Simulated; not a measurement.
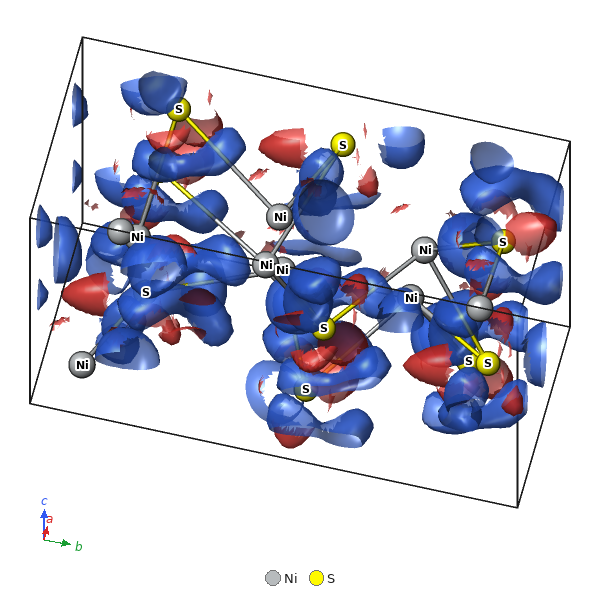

Figure. NiS. Deformation density (self-consistent density less superposed neutral spherical atoms): blue surfaces at +0.04 and red ones at −0.04 e/Å³, in the conventional cell seen at an oblique angle (the regions close to the nuclei are left out). Cores are masked to 0.8 Å (Ni) and 0.7 Å (S).

Space group R3m; spin-polarised.

Theory: DFT PBE, scalar-relativistic, plane waves, PAW.

In a PAW calculation such maps are meaningful between the atoms, not at the nuclei.

The calculation's input:

```
crystal:
  lattice:
    - [0.0, 1.0e-10, 3.1499000001]
    - [-4.8095, -2.7767661197, -1.0499666667]
    - [4.8095, -2.7767661197, -1.0499666667]
  atoms:
    - { symbol: Ni, position: [0.00019, 0.0, 0.73657], spin: 2.0 }
    - { symbol: Ni, position: [0.26362, 0.26343, 0.26343], spin: 2.0 }
    - { symbol: Ni, position: [0.00019, 0.73657, 0.0], spin: 2.0 }
    - { symbol: S, position: [0.7288, 0.0, 0.3372] }
    - { symbol: S, position: [0.3916, 0.6628, 0.6628] }
    - { symbol: S, position: [0.7288, 0.3372, 0.0] }
magnetization:
  spin_polarized: true
basis:
  ecutwfc: 420
  fft_grid_basis: typed
kpoints:
  mp_grid: { grid: [9, 9, 9] }
hamiltonian:
  xc: pbe
  pseudopotentials: { kind: paw }
scf:
  occupations: { method: gaussian, width: 0.05 }
output:
  forces: true
  stress: true
  eigenvalues: true
  bader: true
  write_density: true
  volumetric_format: npy
  populations: true
  elf: true
```

Command:

```sh
dft run input.yaml --threads 2 --pin off --max-ram 4096MiB --backend cpu --events-out ev --progress --plain --runs-dir out
```

The picture shows the conventional cell (a = 9.62 Å, b = 9.62 Å, c = 3.15 Å, α = 90.00°, β = 90.00°, γ = 120.00°).

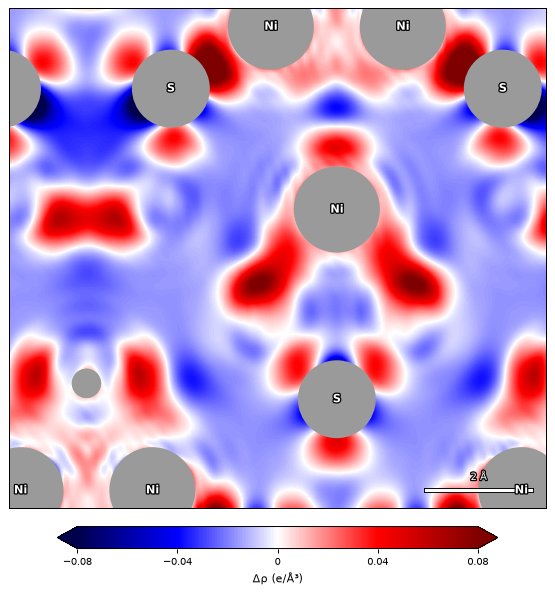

Also shown: a map on the (101̄) plane of the conventional cell, with grey discs over the atomic cores.

> Read the map: where is density gained and where lost?

Ni–S (2.26 Å): Δρ is +0.09 e/Å³ at the midpoint. Ni–Ni (2.53 Å): Δρ is +0.010 e/Å³ at the midpoint. Over the whole cell, outside the masked cores, the largest gain, 0.13 e/Å³, lies 0.9 Å from a sulfur nucleus and 1.3 Å from a nickel one, and the largest loss lies at the edge of the masked core of S. In all about 0.18 e an atom is rearranged against the free atoms. Bader charges: Ni +0.52 and S −0.52 e.

Cost of the run: 2.5 min on 2 threads of Arm Neoverse N1 (shared host), peak memory 0.68 GiB.
